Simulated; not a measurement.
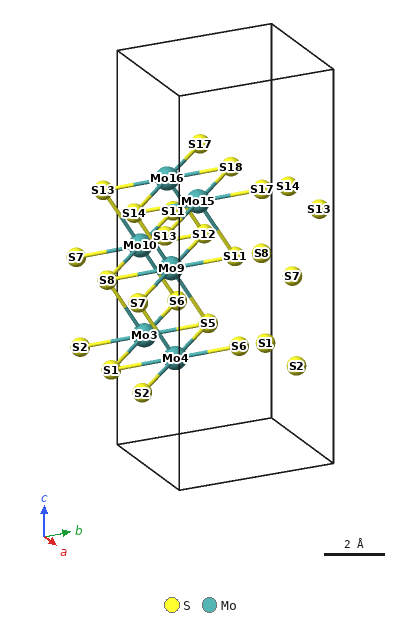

**Figure 1.** The starting structure (ball-and-stick view of the cell of the calculation, with the vacuum cut short, seen slightly off an axis; bonded neighbours outside the cell are drawn too; atoms are numbered from 1 in the order of the input). An atom can appear more than once, as a periodic image. Near neighbours in the periodic cell (some may lie outside the picture): S has 2 Mo at 2.42 Å; Mo has 5 S at 2.42 Å; S has 3 Mo at 2.42 Å; Mo has 6 S at 2.42 Å.

MoS$_{2}$: geometry relaxation (part 1 of 3)

System: MoS$_{2}$ (slab, 18 atoms in the cell).
Method: DFT PBE+D3(BJ), scalar-relativistic, plane waves, PAW, no spin polarisation.

The structure derives from an entry of the Crystallography Open Database. The input holds or restrains some coordinates. It belongs to a series of runs on one base structure; here: clean slab, lower half held. Figures and captions count atoms from 1; the log counts them from 0 in places.

The program's output:
```
Engine: dft, x86_64-unknown-linux-gnu
Pseudopotentials: kind: paw
Pseudopotential: S, paw, valence charge 6, recommended cutoff 420 eV (normal), S.paw
Pseudopotential: Mo, paw, valence charge 14, recommended cutoff 420 eV (normal), Mo.paw
Functional definition: PBE
  parameter kappa = 0.804
  parameter beta = 0.06672455060314922
  exchange = pbe_x(kappa = kappa, mu = beta*pi^2/3)
  correlation = pbe_c(beta = beta)
Crystal: 18 atoms, lattice volume = 894.183 Å³
Basis set: ecut = 420 eV, 17535 PW (Γ), exchange–correlation on 90×90×320 points (8 copies of the dense FFT grid, shifted against one another)
Bands: 96, of which v1, the nominal top of the filled ones, is band 78 counted from 1 (77 counted from 0)
Symmetry: 2 space group operations
k-points: 13 of 25 (time reversal used)
Non-local potential: S, projectors of the file, l = 0: 2, l = 1: 2, l = 2: 2
Non-local potential: Mo, projectors of the file, l = 0: 3, l = 1: 2, l = 2: 2, l = 3: 1
PAW form: soft (Blöchl's): semilocal exchange-correlation on the pseudo side does not see the compensation charge
PAW one-centre angular grid: S, 110 points (default); XC on 64 Gauss nodes
PAW one-centre angular grid: Mo, 590 points (default); XC on 64 Gauss nodes
Initial density: superposition of atomic densities (neutral atoms: chi_scale 0, normalization atom), corrected by the library's trained network
Initial wavefunctions: pseudopotential atomic-orbital guess
Functional: x = pbe(κ = 0.804, μ = 0.2195149727645171), c = pbe(β = 0.06672455060314922)
SCF iter   1: F=—  HF=-40572.776032 eV  |F-HF|=—  |Δ(HF+E_count)|=         —  Δρ=6.01e-3  dr2=5.61e-1  ethr=1.77e-3  p=-0.000 e·Å  D=-5.45e-12 V/Å  ΔV_dip=0.00 eV  dr2_dipole=2.15e-7  V_vac-E_F(+/−)=4.45/4.45 eV  ⟨swp⟩=8.4  Hψ=5876  notcnv=0
efield: sawtooth ramp at fractional position 0.9800 (placed from the atoms, in the widest stretch of the axis that holds none; the zero of the levels goes with the place), width 0.0400; the density the first Hamiltonian is built on has a dipole p = -0.000 e·Å; the dipole correction subtracts the counter field D = -5.45e-12 V/Å, which shifts the + side's vacuum level by +0.00 eV against the − side's; the planar-averaged density in the ramp window peaks in size at 6.1e-6 e/Å³
preconditioner: auto → LDOS  [metal: Δε(μ)=0.024 eV  Ē_g=6.853 eV  σ=0.100 eV  W_gap=0.13  n_scr=110 (ndim 8)  ℏωp=12.9 eV  f_vac=0.594  D(μ)=14.93/eV (n_scr^D=84)  β→1.0]
SCF iter   2: F=—  HF=-40572.707596 eV  |F-HF|=—  |Δ(HF+E_count)|=   6.84e-2  Δρ=2.68e-3  dr2=5.77e-2  ethr=3.59e-4  p=-0.000 e·Å  D=-5.61e-6 V/Å  ΔV_dip=0.00 eV  dr2_dipole=3.69e-7  V_vac-E_F(+/−)=4.81/4.81 eV  ⟨swp⟩=2.1  Hψ=2077  notcnv=0  defer=105
SCF iter   3: F=—  HF=-40572.699750 eV  |F-HF|=—  |Δ(HF+E_count)|=   7.85e-3  Δρ=9.83e-4  dr2=2.03e-2  ethr=3.70e-5  p=0.000 e·Å  D=9.54e-7 V/Å  ΔV_dip=-0.00 eV  dr2_dipole=3.82e-8  V_vac-E_F(+/−)=4.78/4.78 eV  ⟨swp⟩=2.0  Hψ=2066  notcnv=0  defer=105
SCF iter   4: F=—  HF=-40572.696614 eV  |F-HF|=—  |Δ(HF+E_count)|=   3.14e-3  Δρ=4.71e-4  dr2=3.67e-3  ethr=1.30e-5  p=0.000 e·Å  D=9.29e-7 V/Å  ΔV_dip=-0.00 eV  dr2_dipole=7.22e-10  V_vac-E_F(+/−)=4.81/4.81 eV  ⟨swp⟩=2.0  Hψ=1780  notcnv=0  defer=33
SCF iter   5: F=—  HF=-40572.696054 eV  |F-HF|=—  |Δ(HF+E_count)|=   5.61e-4  Δρ=1.14e-4  dr2=3.09e-4  ethr=2.35e-6  p=0.000 e·Å  D=6.58e-7 V/Å  ΔV_dip=-0.00 eV  dr2_dipole=2.46e-10  V_vac-E_F(+/−)=4.83/4.83 eV  ⟨swp⟩=2.2  Hψ=1583  notcnv=0  defer=33
SCF iter   6: F=-40572.696059 eV  HF=-40572.696061 eV  |F-HF|=2.02e-6  |Δ(HF+E_count)|=   7.14e-6  Δρ=2.77e-5  dr2=1.18e-5  ethr=1.44e-8  p=0.000 e·Å  D=5.98e-7 V/Å  ΔV_dip=-0.00 eV  dr2_dipole=8.63e-11  V_vac-E_F(+/−)=4.84/4.84 eV  ⟨swp⟩=18.8  Hψ=13838  notcnv=0
SCF 1 converged in 6 iterations: F = -40572.696059 eV  dr2 = 1.18e-5
  greatest PAW one-centre occupation: 0.998 electrons in one spin orbital (limit 2), on the Mo atom at site 9 (counted from 0), in its partial waves of l = 0
relax step   1: F+E_penalty+E_count = -40572.69605893 eV  Δ(F+E_penalty+E_count) = +0.000e0 eV  max|allowed force component| = 2.644e0 eV/Å  Δτ_max = 0.0000 Å  (6 SCF iters, dr2 threshold 2.25e-5 eV, accepted)
Initial density: handed on by an earlier stage of this run
Initial wavefunctions: those handed on with the density
iter 1 solved again at ethr=1.44e-3 eV; its pass at ethr=3.10e-3 eV (dr2=2.25e0 eV) is discarded
SCF iter   1: F=—  HF=-40574.227294 eV  |F-HF|=—  |Δ(HF+E_count)|=         —  Δρ=8.82e-3  dr2=2.43e0  ethr=1.44e-3  p=0.000 e·Å  D=5.94e-7 V/Å  ΔV_dip=-0.00 eV  dr2_dipole=7.52e-1  V_vac-E_F(+/−)=4.85/4.85 eV  ⟨swp⟩=1.1  Hψ=4275  notcnv=0  defer=117
efield: sawtooth ramp at fractional position 0.9800 (handed on by an earlier solve), width 0.0400; the density the first Hamiltonian is built on has a dipole p = 0.000 e·Å; the dipole correction subtracts the counter field D = 5.94e-7 V/Å, which shifts the + side's vacuum level by -0.00 eV against the − side's; the planar-averaged density in the ramp window peaks in size at 5.3e-7 e/Å³
preconditioner: auto → LDOS  [metal: Δε(μ)=0.006 eV  Ē_g=7.008 eV  σ=0.100 eV  W_gap=0.03  n_scr=110 (ndim 8)  ℏωp=12.9 eV  f_vac=0.597  D(μ)=11.78/eV (n_scr^D=60)  β→1.0]
SCF iter   2: F=—  HF=-40574.147253 eV  |F-HF|=—  |Δ(HF+E_count)|=   8.00e-2  Δρ=4.86e-3  dr2=7.24e-1  ethr=1.44e-3  p=-0.118 e·Å  D=-2.39e-2 V/Å  ΔV_dip=0.57 eV  dr2_dipole=1.73e-1  V_vac-E_F(+/−)=5.33/4.76 eV  ⟨swp⟩=3.4  Hψ=1927  notcnv=0  defer=117
SCF iter   3: F=—  HF=-40574.089736 eV  |F-HF|=—  |Δ(HF+E_count)|=   5.75e-2  Δρ=1.49e-3  dr2=1.03e-1  ethr=4.64e-4  p=-0.074 e·Å  D=-1.50e-2 V/Å  ΔV_dip=0.35 eV  dr2_dipole=2.78e-2  V_vac-E_F(+/−)=5.16/4.80 eV  ⟨swp⟩=2.2  Hψ=1760  notcnv=0  defer=121
SCF iter   4: F=—  HF=-40574.085499 eV  |F-HF|=—  |Δ(HF+E_count)|=   4.24e-3  Δρ=5.47e-4  dr2=1.30e-2  ethr=6.57e-5  p=-0.083 e·Å  D=-1.69e-2 V/Å  ΔV_dip=0.40 eV  dr2_dipole=2.99e-3  V_vac-E_F(+/−)=5.20/4.80 eV  ⟨swp⟩=1.8  Hψ=1557  notcnv=0  defer=121
SCF iter   5: F=—  HF=-40574.084800 eV  |F-HF|=—  |Δ(HF+E_count)|=   6.98e-4  Δρ=2.53e-4  dr2=1.63e-3  ethr=8.35e-6  p=-0.083 e·Å  D=-1.69e-2 V/Å  ΔV_dip=0.40 eV  dr2_dipole=2.29e-4  V_vac-E_F(+/−)=5.20/4.80 eV  ⟨swp⟩=1.8  Hψ=1596  notcnv=0  defer=121
SCF iter   6: F=—  HF=-40574.084815 eV  |F-HF|=—  |Δ(HF+E_count)|=   1.50e-5  Δρ=8.83e-5  dr2=2.11e-4  ethr=1.04e-6  p=-0.084 e·Å  D=-1.69e-2 V/Å  ΔV_dip=0.40 eV  dr2_dipole=2.83e-5  V_vac-E_F(+/−)=5.20/4.80 eV  ⟨swp⟩=2.2  Hψ=1935  notcnv=0  defer=121
SCF iter   7: F=-40574.084825 eV  HF=-40574.084829 eV  |F-HF|=3.84e-6  |Δ(HF+E_count)|=   1.32e-5  Δρ=2.50e-5  dr2=1.15e-5  ethr=6.41e-8  p=-0.083 e·Å  D=-1.69e-2 V/Å  ΔV_dip=0.40 eV  dr2_dipole=1.35e-6  V_vac-E_F(+/−)=5.20/4.81 eV  ⟨swp⟩=21.0  Hψ=13266  notcnv=0
SCF 2 converged in 7 iterations: F = -40574.084825 eV  dr2 = 1.15e-5
[... from here on the iterations of each SCF are left out, up to the last one ...]
relax step   2: F+E_penalty+E_count = -40574.08482484 eV  Δ(F+E_penalty+E_count) = -1.389e0 eV  max|allowed force component| = 1.054e0 eV/Å  Δτ_max = 0.1948 Å  (7 SCF iters, dr2 threshold 1.00e-4 eV, accepted)
efield: sawtooth ramp at fractional position 0.9800 (handed on by an earlier solve), width 0.0400; the density the first Hamiltonian is built on has a dipole p = -0.083 e·Å; the dipole correction subtracts the counter field D = -1.69e-2 V/Å, which shifts the + side's vacuum level by +0.40 eV against the − side's; the planar-averaged density in the ramp window peaks in size at 2.6e-6 e/Å³
preconditioner: auto → LDOS  [metal: Δε(μ)=0.066 eV  Ē_g=7.059 eV  σ=0.100 eV  W_gap=0.36  n_scr=110 (ndim 8)  ℏωp=12.9 eV  f_vac=0.595  D(μ)=9.02/eV (n_scr^D=44)  β→1.0]
SCF 3 converged in 6 iterations: F = -40574.615634 eV  dr2 = 1.56e-5
relax step   3: F+E_penalty+E_count = -40574.61563371 eV  Δ(F+E_penalty+E_count) = -5.308e-1 eV  max|allowed force component| = 7.556e-1 eV/Å  Δτ_max = 0.1949 Å  (6 SCF iters, dr2 threshold 6.95e-5 eV, accepted)
efield: sawtooth ramp at fractional position 0.9800 (handed on by an earlier solve), width 0.0400; the density the first Hamiltonian is built on has a dipole p = -0.134 e·Å; the dipole correction subtracts the counter field D = -2.72e-2 V/Å, which shifts the + side's vacuum level by +0.64 eV against the − side's; the planar-averaged density in the ramp window peaks in size at 1.6e-6 e/Å³
preconditioner: auto → LDOS  [metal: Δε(μ)=0.065 eV  Ē_g=7.046 eV  σ=0.100 eV  W_gap=0.35  n_scr=110 (ndim 8)  ℏωp=12.9 eV  f_vac=0.592  D(μ)=8.79/eV (n_scr^D=44)  β→1.0]
SCF 4 converged in 6 iterations: F = -40574.762799 eV  dr2 = 3.94e-6
  Residual-converged pass: ⟨swp⟩=1.0  Hψ=1300  notcnv=0  max |occ|·‖R‖ = 7.0e-9 eV (tolerance 1.0e-8 eV)  dr2=3.94e-6  dr2_onsite=4.48e-8  max |Δocc| = 6.1e-11
relax step   4: F+E_penalty+E_count = -40574.76279946 eV  Δ(F+E_penalty+E_count) = -1.472e-1 eV  max|allowed force component| = 6.222e-1 eV/Å  Δτ_max = 0.2000 Å  (6 SCF iters, dr2 threshold 9.08e-5 eV, accepted)
efield: sawtooth ramp at fractional position 0.9800 (handed on by an earlier solve), width 0.0400; the density the first Hamiltonian is built on has a dipole p = -0.143 e·Å; the dipole correction subtracts the counter field D = -2.89e-2 V/Å, which shifts the + side's vacuum level by +0.69 eV against the − side's; the planar-averaged density in the ramp window peaks in size at 3.6e-7 e/Å³
preconditioner: auto → LDOS  [metal: Δε(μ)=0.037 eV  Ē_g=7.054 eV  σ=0.100 eV  W_gap=0.21  n_scr=110 (ndim 8)  ℏωp=12.9 eV  f_vac=0.588  D(μ)=8.22/eV (n_scr^D=30)  β→1.0]
SCF 5 converged in 6 iterations: F = -40574.893482 eV  dr2 = 7.76e-6
relax step   5: F+E_penalty+E_count = -40574.89348194 eV  Δ(F+E_penalty+E_count) = -1.307e-1 eV  max|allowed force component| = 2.531e-1 eV/Å  Δτ_max = 0.1949 Å  (6 SCF iters, dr2 threshold 1.00e-4 eV, accepted)
efield: sawtooth ramp at fractional position 0.9800 (handed on by an earlier solve), width 0.0400; the density the first Hamiltonian is built on has a dipole p = -0.135 e·Å; the dipole correction subtracts the counter field D = -2.74e-2 V/Å, which shifts the + side's vacuum level by +0.65 eV against the − side's; the planar-averaged density in the ramp window peaks in size at 6.9e-7 e/Å³
preconditioner: auto → LDOS  [metal: Δε(μ)=0.064 eV  Ē_g=7.063 eV  σ=0.100 eV  W_gap=0.35  n_scr=110 (ndim 8)  ℏωp=12.9 eV  f_vac=0.586  D(μ)=10.19/eV (n_scr^D=48)  β→1.0]
SCF 6 converged in 6 iterations: F = -40574.925840 eV  dr2 = 4.03e-6
relax step   6: F+E_penalty+E_count = -40574.92584043 eV  Δ(F+E_penalty+E_count) = -3.236e-2 eV  max|allowed force component| = 1.418e-1 eV/Å  Δτ_max = 0.1944 Å  (6 SCF iters, dr2 threshold 1.06e-5 eV, accepted)
efield: sawtooth ramp at fractional position 0.9800 (handed on by an earlier solve), width 0.0400; the density the first Hamiltonian is built on has a dipole p = -0.130 e·Å; the dipole correction subtracts the counter field D = -2.64e-2 V/Å, which shifts the + side's vacuum level by +0.63 eV against the − side's; the planar-averaged density in the ramp window peaks in size at 5.1e-7 e/Å³
preconditioner: auto → LDOS  [metal: Δε(μ)=0.052 eV  Ē_g=7.053 eV  σ=0.100 eV  W_gap=0.29  n_scr=110 (ndim 8)  ℏωp=12.9 eV  f_vac=0.585  D(μ)=10.10/eV (n_scr^D=48)  β→1.0]
SCF 7 converged in 6 iterations: F = -40574.923651 eV  dr2 = 2.39e-6
relax step   7: F+E_penalty+E_count = -40574.92365112 eV  Δ(F+E_penalty+E_count) = +2.189e-3 eV  max|allowed force component| = 2.014e-1 eV/Å  Δτ_max = 0.0649 Å  (6 SCF iters, dr2 threshold 3.33e-6 eV, rejected (line search))
SCF iter   1: F=—  HF=-40574.931905 eV  |F-HF|=—  |Δ(HF+E_count)|=         —  Δρ=1.07e-3  dr2=2.08e-2  ethr=1.28e-4  p=-0.140 e·Å  D=-2.84e-2 V/Å  ΔV_dip=0.67 eV  dr2_dipole=5.21e-3  V_vac-E_F(+/−)=5.56/4.89 eV  ⟨swp⟩=2.2  Hψ=2264  notcnv=0  defer=118
efield: sawtooth ramp at fractional position 0.9800 (handed on by an earlier solve), width 0.0400; the density the first Hamiltonian is built on has a dipole p = -0.140 e·Å; the dipole correction subtracts the counter field D = -2.84e-2 V/Å, which shifts the + side's vacuum level by +0.67 eV against the − side's; the planar-averaged density in the ramp window peaks in size at 5.6e-7 e/Å³
preconditioner: auto → LDOS  [metal: Δε(μ)=0.068 eV  Ē_g=7.052 eV  σ=0.100 eV  W_gap=0.37  n_scr=110 (ndim 8)  ℏωp=12.9 eV  f_vac=0.586  D(μ)=9.81/eV (n_scr^D=48)  β→1.0]
SCF iter   2: F=—  HF=-40574.930960 eV  |F-HF|=—  |Δ(HF+E_count)|=   9.45e-4  Δρ=5.08e-4  dr2=5.32e-3  ethr=1.34e-5  p=-0.131 e·Å  D=-2.66e-2 V/Å  ΔV_dip=0.63 eV  dr2_dipole=6.50e-4  V_vac-E_F(+/−)=5.53/4.90 eV  ⟨swp⟩=2.0  Hψ=2203  notcnv=0  defer=115
SCF iter   3: F=—  HF=-40574.930020 eV  |F-HF|=—  |Δ(HF+E_count)|=   9.40e-4  Δρ=1.75e-4  dr2=7.91e-4  ethr=3.41e-6  p=-0.136 e·Å  D=-2.75e-2 V/Å  ΔV_dip=0.65 eV  dr2_dipole=6.61e-5  V_vac-E_F(+/−)=5.55/4.90 eV  ⟨swp⟩=2.0  Hψ=2026  notcnv=0  defer=115
SCF iter   4: F=—  HF=-40574.929862 eV  |F-HF|=—  |Δ(HF+E_count)|=   1.58e-4  Δρ=3.79e-5  dr2=3.02e-5  ethr=5.07e-7  p=-0.135 e·Å  D=-2.74e-2 V/Å  ΔV_dip=0.65 eV  dr2_dipole=7.23e-6  V_vac-E_F(+/−)=5.55/4.90 eV  ⟨swp⟩=3.2  Hψ=2629  notcnv=0  defer=115
SCF iter   5: F=—  HF=-40574.929753 eV  |F-HF|=—  |Δ(HF+E_count)|=   1.09e-4  Δρ=1.12e-5  dr2=3.40e-6  ethr=1.93e-8  p=-0.135 e·Å  D=-2.73e-2 V/Å  ΔV_dip=0.65 eV  dr2_dipole=3.90e-7  V_vac-E_F(+/−)=5.55/4.90 eV  ⟨swp⟩=2.0  Hψ=1995  notcnv=0  defer=115
SCF iter   6: F=—  HF=-40574.929754 eV  |F-HF|=—  |Δ(HF+E_count)|=   1.54e-6  Δρ=4.68e-6  dr2=5.16e-7  ethr=2.18e-9  p=-0.135 e·Å  D=-2.74e-2 V/Å  ΔV_dip=0.65 eV  dr2_dipole=1.35e-7  V_vac-E_F(+/−)=5.55/4.90 eV  ⟨swp⟩=2.0  Hψ=1461  notcnv=0  defer=115
SCF iter   7: F=-40574.929755 eV  HF=-40574.929755 eV  |F-HF|=2.90e-8  |Δ(HF+E_count)|=   5.07e-7  Δρ=1.87e-6  dr2=6.23e-8  ethr=6.41e-11  p=-0.135 e·Å  D=-2.74e-2 V/Å  ΔV_dip=0.65 eV  dr2_dipole=3.17e-9  V_vac-E_F(+/−)=5.55/4.90 eV  ⟨swp⟩=18.2  Hψ=10701  notcnv=0
SCF 8 converged in 7 iterations: F = -40574.929755 eV  dr2 = 6.23e-8
relax step   8: F+E_penalty+E_count = -40574.92975486 eV  Δ(F+E_penalty+E_count) = -3.914e-3 eV  max|allowed force component| = 1.522e-2 eV/Å  Δτ_max = 0.0322 Å  (7 SCF iters, accepted)
```

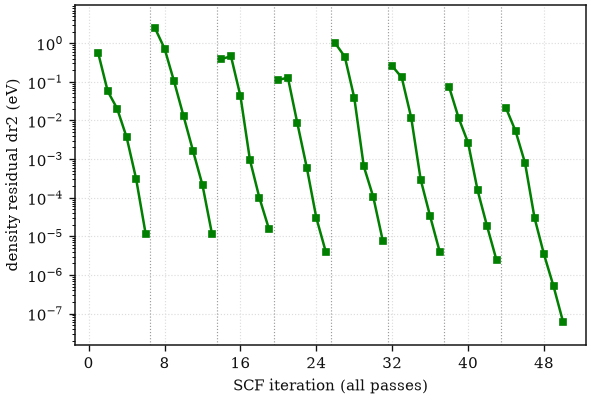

**Figure 2.** Convergence of the self-consistent field: density residual dr2 against the SCF iteration. The dotted lines part the SCF passes of the relaxation: geometry steps, rejected trials and re-solves on a re-selected basis. The 8 passes take 6 to 7 iterations each, 50 in all.

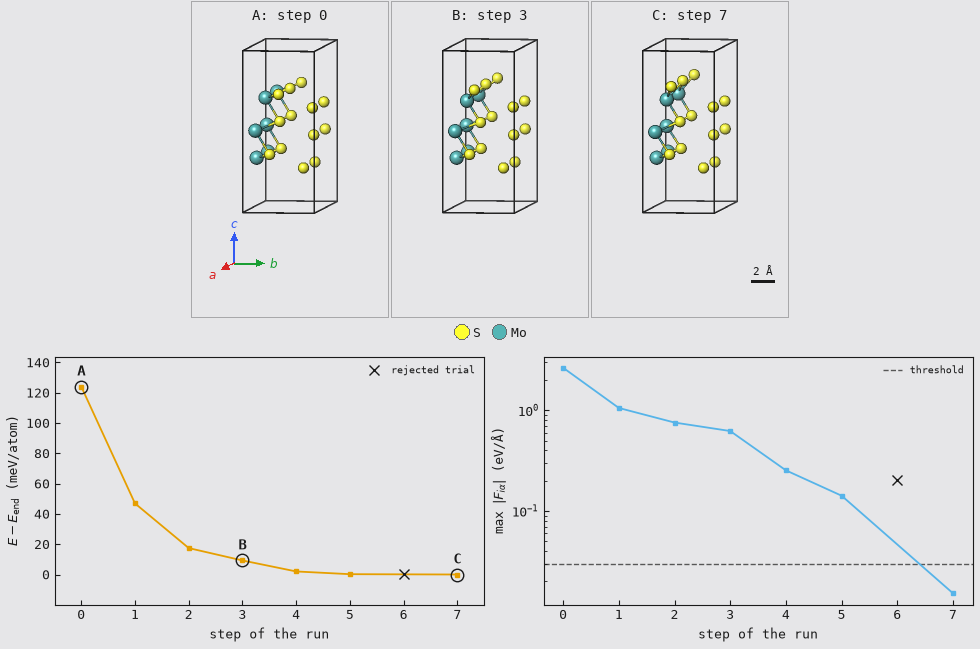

**Figure 3.** Frames of the restrained relaxation (ball-and-stick view of the cell of the calculation, with the vacuum cut short (origin shifted), seen slightly off an axis) above the curves, on which the letters mark them (the first geometry is step 0 here and step 1 in the log).

A run of the PBE+D3(BJ) relaxation behind this (18 atoms in its input) took 2.4 min on 4 threads of Intel Xeon 6975P-C (Granite Rapids), with a peak memory of 2.4 GiB. The command was `dft run input.yaml --threads 4 --pin off --max-ram 10240MiB --backend cpu --events-out ev --progress --plain --runs-dir out`. The host was shared, so the time is rough. The program was a development build.
